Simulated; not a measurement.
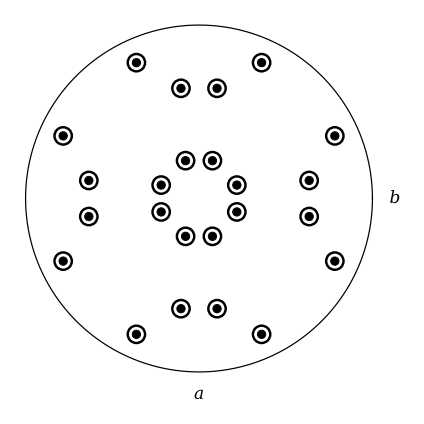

Stereographic projection: filled dots lie in the upper hemisphere, open rings in the lower. The c axis points at the viewer. The poles are all faces of one general form. Computed from the symmetry operations of a computed or model structure of composition LiTi2O4.

Question: Which point group is this?

Answer: m-3m (Oh), order 48, cubic system: three fourfold axes, four threefold axes, six twofold axes, nine mirror planes, an inversion centre.

Question: Can such a crystal be piezoelectric, pyroelectric or chiral?

Answer: It is centrosymmetric, so neither piezoelectric nor pyroelectric; it is not chiral.

Timing: the calculation behind this (14 atoms in its input) needed 3.3 min of wall time on 2 threads (processor not recorded). The program was a development build.
